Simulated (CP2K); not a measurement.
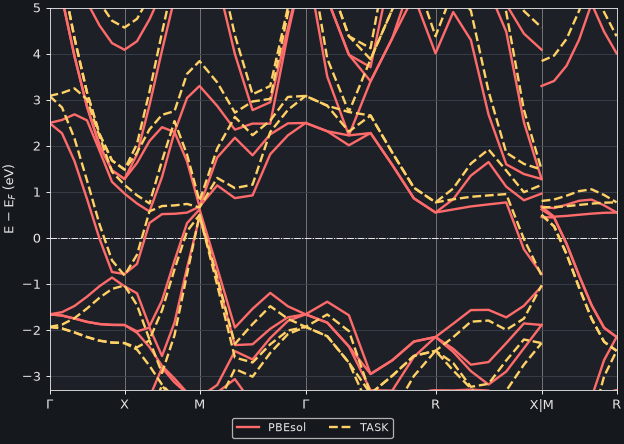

Band structures of CsCl-type HfOs, space group Pm-3m (No. 221), 2 atoms in the cell (cubic a = 3.239 Å), by two methods on the same cell. Each is counted from its own Fermi level.

Q: What changes from one method to the other?

A: Both give a metal. Levels within 1 eV of the Fermi level in either run differ by 0.19 eV on average and by 0.40 eV at most (between Γ and X). Filled levels 1 to 5 eV under it lie 0.40 eV deeper on average in TASK than in PBEsol.

Settings. PBEsol: POTENTIAL_UZH Os GTH-PBE-q16, Hf GTH-PBE-q12; TZVP-MOLOPT-PBE-GTH basis, no spin polarisation, no spin-orbit coupling, 8×8×8 k mesh, Fermi-Dirac smearing of 0.05 eV (CP2K). TASK: POTENTIAL_UZH Os GTH-PBE-q16, Hf GTH-PBE-q12; TZVP-MOLOPT-PBE-GTH basis, no spin polarisation, no spin-orbit coupling, 8×8×8 k mesh, Fermi-Dirac smearing of 0.05 eV (CP2K 2026.2).

Bands are joined in order of energy. The cell is at −4 GPa in PBEsol and 5 GPa in TASK. The potentials were made for another functional. The basis of atomic orbitals isn't converged, which shifts gaps and empty levels. Spin-orbit coupling is left out, which matters for Os and Hf. The k mesh is thin for a metal, so its Fermi level is uncertain.

Wall times with 2 atoms in the input: PBEsol band structure, 52 s; TASK band structure, 2.1 min. They ran on one thread of Arm Neoverse V2. Launch command: `OMP_NUM_THREADS=1 cp2k.psmp -i hfos_bands.inp -o hfos_bands.out`. Each time covers all that its run computed. The hosts were shared with other jobs, which can slow a run.
